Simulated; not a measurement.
System: Li₂O.

Input

```
crystal:
  lattice:
    - [0.0, 2.3268543819, 2.3268543819]
    - [2.3268543819, 0.0, 2.3268543819]
    - [2.3268543819, 2.3268543819, 0.0]
  atoms:
    - { symbol: O, position: [0.0, 0.0, 0.0] }
    - { symbol: Li, position: [0.25, 0.25, 0.25] }
    - { symbol: Li, position: [0.75, 0.75, 0.75] }
hamiltonian:
  xc: r2scanh
  pseudopotentials: { kind: paw }
kpoints:
  mp_grid: { grid: [5, 5, 5] }
  band_path:
    path:
      - [[0.0, 0.0, 0.0], [0.5, 0.0, 0.5], [0.5, 0.25, 0.75], [0.375, 0.375, 0.75], [0.0, 0.0, 0.0], [0.5, 0.5, 0.5], [0.625, 0.25, 0.625], [0.5, 0.25, 0.75], [0.5, 0.5, 0.5], [0.375, 0.375, 0.75]]
      - [[0.625, 0.25, 0.625], [0.5, 0.0, 0.5]]
    npoints: 4
scf:
  occupations: { method: fermi_dirac, width: 0.05 }
  n_extra_bands: 7
output:
  forces: true
  stress: true
  eigenvalues: true
  fatbands: false
  write_density: true
  write_potential: true
  elf: true
  volumetric_format: npy
```

Run with:

```sh
dft run input.yaml --threads 2 --pin off --max-ram 5632MiB --backend cpu --events-out ev --progress --plain --runs-dir out
```

Below, planes, directions and counts refer to the conventional cell (a = 4.65 Å, b = 4.65 Å, c = 4.65 Å, α = 90.00°, β = 90.00°, γ = 90.00°).

Space group Fm-3m; a structure from a database of computed crystals, not necessarily the ambient phase; computed pressure about −5 GPa in this cell.

All numbers below come from an electronic-structure code, Kohn-Sham DFT of a periodic cell, r2SCANh, built-in PAW.

### Predict the valence pseudo-density and electron localisation function between the atoms.

Li–O (2.02 Å): the density is about 0.35 e/Å³ at the midpoint; the ELF peaks at about 0.85 in the valence shell of O, 0.6 Å from its nucleus, and falls to about 0 next to Li; a largely ionic contact.

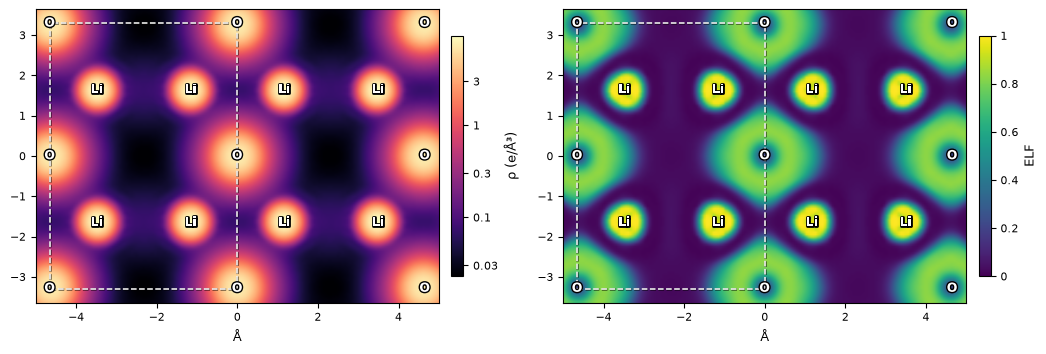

Computed valence pseudo-density and electron localisation function on the (011) plane of the conventional cell, in this order. 

Core electrons are frozen (PAW), and the valence fields are smoothed inside the atomic spheres.

Time and hardware: a run of the r2SCANh band structure behind this (3 atoms in its input) needed 78 s of wall time on 2 threads of Intel Xeon Platinum 8259CL (Skylake/Cascade Lake), with a peak memory of 0.65 GiB. The host was shared, so the time is rough. The program was a development build.
